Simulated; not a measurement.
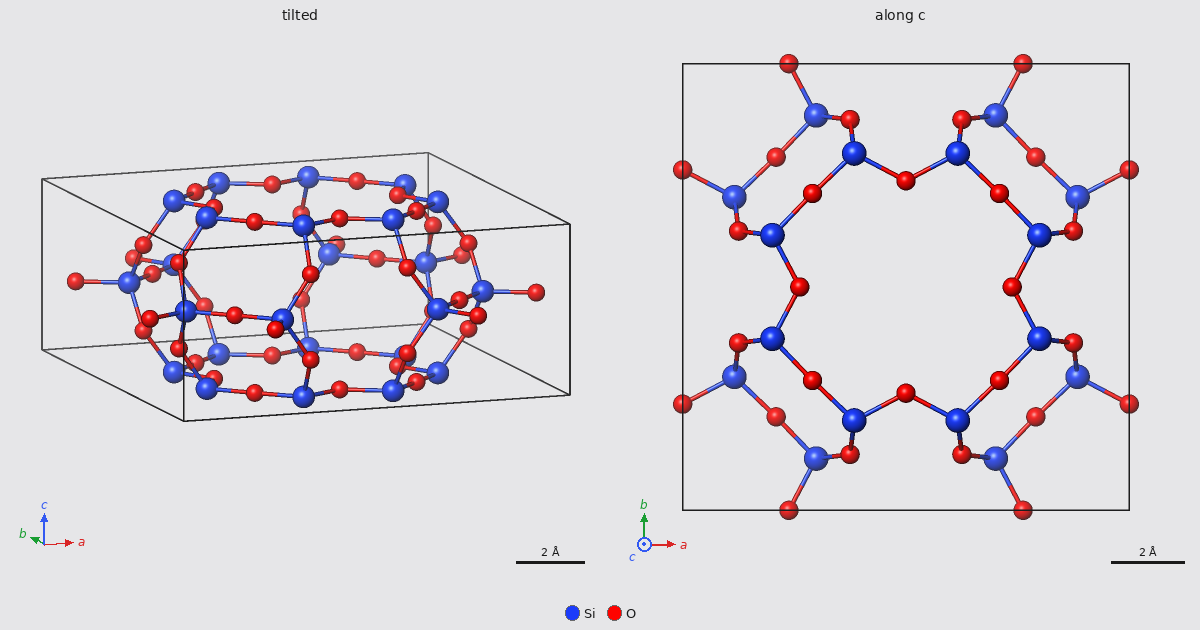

We look at a ball-and-stick model of the crystal slightly off an axis and along the c axis. The conventional unit cell is outlined; an atom on or near a face, edge or corner is repeated at each equivalent position. Cell: a = 12.250 Å, b = 12.250 Å, c = 5.182 Å, α = 90.00°, β = 90.00°, γ = 90.00°.

Formula: SiO2. Its lattice is body-centred tetragonal, its space group I4/mmm (No. 139). The cell holds 48 atoms (16 Si, 32 O), Z = 16. The neighbours of Si are four O in a tetrahedral arrangement at about 1.6 Å. O is surrounded by two Si at about 1.6 Å. The bonds build a three-dimensional framework.

The structure was taken from a structure listed in the Materials Project. It was relaxed at fixed volume with the program, DFT LDA, scalar-relativistic, plane waves, PAW.

At this level of theory the run's own cell isn't at rest (compressed, at 4 GPa), so its distances can differ from those at equilibrium, the more so the softer the solid.

Timing: the LDA fixed-volume relaxation behind this (24 atoms in its input) took 2.8 min of wall time on 4 threads of Intel Xeon at 2.7 GHz, with a peak memory of 1.5 GiB. The host was shared with other jobs. The program was a development build.
